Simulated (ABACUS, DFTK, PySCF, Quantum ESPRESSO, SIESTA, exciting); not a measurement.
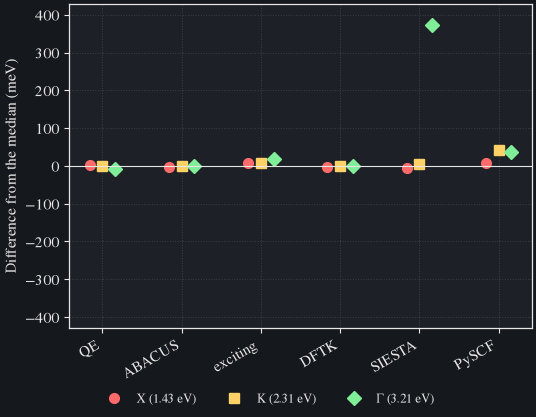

Lowest conduction level at each named k point, counted from the valence-band top at Γ, for zincblende AlP, space group F-43m (No. 216), 2 atoms in the primitive cell; cubic a = 5.451 Å. Six programs ran PBEsol (no spin polarisation, no spin-orbit coupling) on the same cell and 8×8×8 k mesh. The plot shows each result less the median of the plane-wave and all-electron runs, which the legend gives.

How well do the programs agree?

Answer. The plane-wave and all-electron programs (exciting, DFTK, Quantum ESPRESSO and ABACUS) agree within 26 meV at these points. SIESTA departs by up to +373 meV (at Γ) and PySCF departs by up to +43 meV (at K).

```
         program          kind  valence electrons  X (eV)  K (eV)  Γ (eV)
Quantum ESPRESSO   plane waves                  8   1.431   2.308   3.208
          ABACUS   plane waves                  8   1.426   2.308   3.215
        exciting  all-electron                  –   1.436   2.316   3.234
            DFTK   plane waves                  8   1.426   2.308   3.215
          SIESTA   local basis                  8   1.422   2.314   3.588
           PySCF   local basis                  8   1.437   2.351   3.251
```

Settings. GBRV 1.5 PBEsol, 612 eV cutoff, Fermi-Dirac smearing of 0.05 eV (Quantum ESPRESSO 7.5). PseudoDojo NC SR 0.4.1 PBEsol standard, 599 eV cutoff, Fermi-Dirac smearing of 0.05 eV (ABACUS). all-electron LAPW+lo, shipped species files, valence relativity iora*, Gaussian smearing of 0.1 eV (exciting sodium). dojo.nc.sr.pbesol.v0_4_1.standard.upf (PBEsol), 762 eV cutoff, Fermi-Dirac smearing of 0.05 eV (DFTK). PseudoDojo 0.4 standard (PBEsol files), DZP (energy shift 0.003 Ry) basis, Fermi-Dirac smearing of 0.05 eV (SIESTA 5.4.2). DZVP-MOLOPT-SR/GTH-PBE (potentials made for PBE), 8×8×8 k mesh in the self-consistent step, Fermi-Dirac smearing of 0.05 eV (PySCF).

LDA, GGA and most meta-GGA functionals understate gaps. SIESTA and PySCF: the basis of atomic orbitals isn't converged, which shifts gaps and empty levels. PySCF: the potentials were made for another functional.

Wall-clock times with 2 atoms in the input: PBEsol single point in Quantum ESPRESSO, 6.4 s on 2 MPI ranks. The hosts were shared with other jobs.
